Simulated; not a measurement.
**In$_{2}$O$_{3}$: density, localisation and related maps**

The calculation's input:

```
crystal:
  lattice:
    - [2.7308926294, 1.6358071545, 4.7907162607]
    - [-2.7308926294, 1.6358071545, 4.7907162607]
    - [0.0, -3.2716143091, 4.7907162607]
  atoms:
    - { symbol: In, position: [0.3576778378, 0.3576778378, 0.3576778378] }
    - { symbol: In, position: [0.1423221622, 0.1423221622, 0.1423221622] }
    - { symbol: In, position: [0.6423221622, 0.6423221622, 0.6423221622] }
    - { symbol: In, position: [0.8576778378, 0.8576778378, 0.8576778378] }
    - { symbol: O, position: [0.5455327437, 0.9544672563, 0.25] }
    - { symbol: O, position: [0.25, 0.5455327437, 0.9544672563] }
    - { symbol: O, position: [0.9544672563, 0.25, 0.5455327437] }
    - { symbol: O, position: [0.4544672563, 0.0455327437, 0.75] }
    - { symbol: O, position: [0.75, 0.4544672563, 0.0455327437] }
    - { symbol: O, position: [0.0455327437, 0.75, 0.4544672563] }
basis:
  ecutwfc: 420
kpoints:
  mp_grid: { grid: [6, 6, 6] }
hamiltonian:
  xc: lda
scf:
  occupations: { method: gaussian, width: 0.05 }
output:
  forces: true
  stress: true
  eigenvalues: true
  write_density: true
  write_potential: true
  elf: true
  volumetric_format: npy
```

Command:

```sh
dft run input.yaml --threads 2 --pin off --max-ram 5120MiB --backend cpu --events-out ev --progress --plain --runs-dir out
```

Below, planes, directions and counts refer to the conventional cell (a = 9.81 Å, b = 5.46 Å, c = 5.80 Å, α = 90.00°, β = 124.33°, γ = 90.00°).

Space group C2/c; changed on purpose from its base cell (strain +0.0375 x Voigt [0, 1, 0, 0, 0, 0], atoms carried along); computed pressure about −7 GPa in this cell.

The calculation used DFT LDA, scalar-relativistic, plane waves, PAW.

In a PAW calculation such maps are meaningful between the atoms, not at the nuclei.

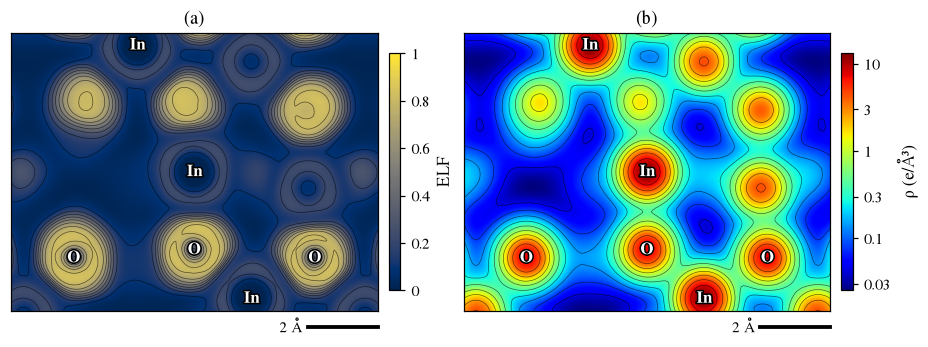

Figure 1. (a) ELF; (b) valence pseudo-density on the (011̄) plane of the conventional cell.

**Read the bonding off the picture.**

- The plane passes through In and O nuclei.
- Atoms just off the plane (In, 0.5 Å away and O, 0.4 Å away) can leave unmarked features too.
- In–O (2.15 Å): the density is about 0.53 e/Å³ at the midpoint; the ELF peaks at about 0.80 in the valence shell of O, 0.6 Å from its nucleus, and is about 0.15 at the midpoint: no shared electron pair shows on this line.
- In–O (2.24 Å): the density is about 0.45 e/Å³ at the midpoint; the ELF peaks at about 0.85 in the valence shell of O, 0.6 Å from its nucleus, and is about 0.15 at the midpoint; no shared electron pair shows on this line.
- Between the atoms the lowest density in this plane is 0.03 e/Å³.

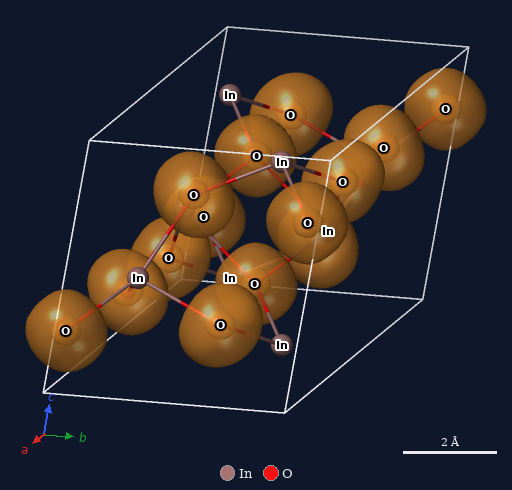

Figure 2. Isosurface of the electron localisation function at 0.65 (orange), seen slightly off an axis. Only the valence region is drawn (cores and ρ < 0.01 e/Å³ removed). Sticks mark near contacts.

**Where are the electrons localised?**

The ELF exceeds this value in twelve regions wrapped around O (the valence shell of each), counted in one cell of 20 atoms. Regions shared between cells count once. Profiles from the grid: In–O (2.11 Å): the ELF peaks at about 0.80 in the valence shell of O, 0.6 Å from its nucleus, and is about 0.20 at the midpoint: no shared electron pair shows on this line.

**Does the calculation make it a metal, or give it a gap?**

It is gapped, with a Kohn–Sham gap of 1.00 eV on the k-point mesh (the band edges may lie off the mesh, which would make the gap smaller).

Run time: the LDA single point behind this (10 atoms in its input) took 38 s on 2 threads of Intel Xeon at 2.5 GHz (Skylake/Cascade Lake), with a peak memory of 0.64 GiB. The host was shared, and the program was a development build.
